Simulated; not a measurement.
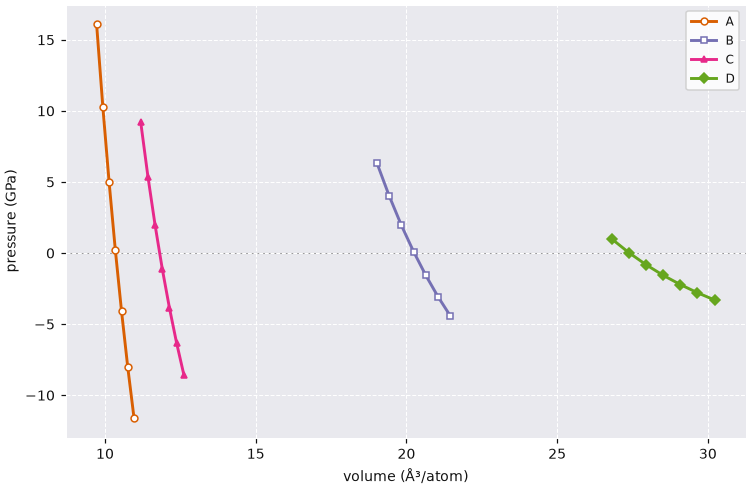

The plot gives the computed pressure against volume, with one curve for each compound, for CuI, GaP, SiC and ZnO (all in space group P6_3mc (No. 186)). The labels are replaced by letters.

Method: all-electron LAPW DFT, no spin polarisation; energies at scaled volumes of the given cell, shape and fractions fixed, counted from the fit's minimum, third-order Birch-Murnaghan fit. Level: r2SCAN.

occupations Fermi–Dirac; smearing width 0.05 eV; potentials all electron LAPW, scalar relativistic.

Q: Which letter stands for which compound?

A: A: SiC; B: GaP; C: ZnO; D: CuI.

Keep in mind: the atomic fractions, and in a volume scan the shape, are frozen while scaling, which makes layered, chain and framework solids too stiff.

Cost: 4 timed runs behind this (r2SCAN equation of state; inputs of 4 atoms) took 25 s to 2.8 min of wall time each, on 2 threads of various AMD EPYC, Arm Neoverse and Intel Xeon processors. The hosts were shared with other jobs. The program was a development build.
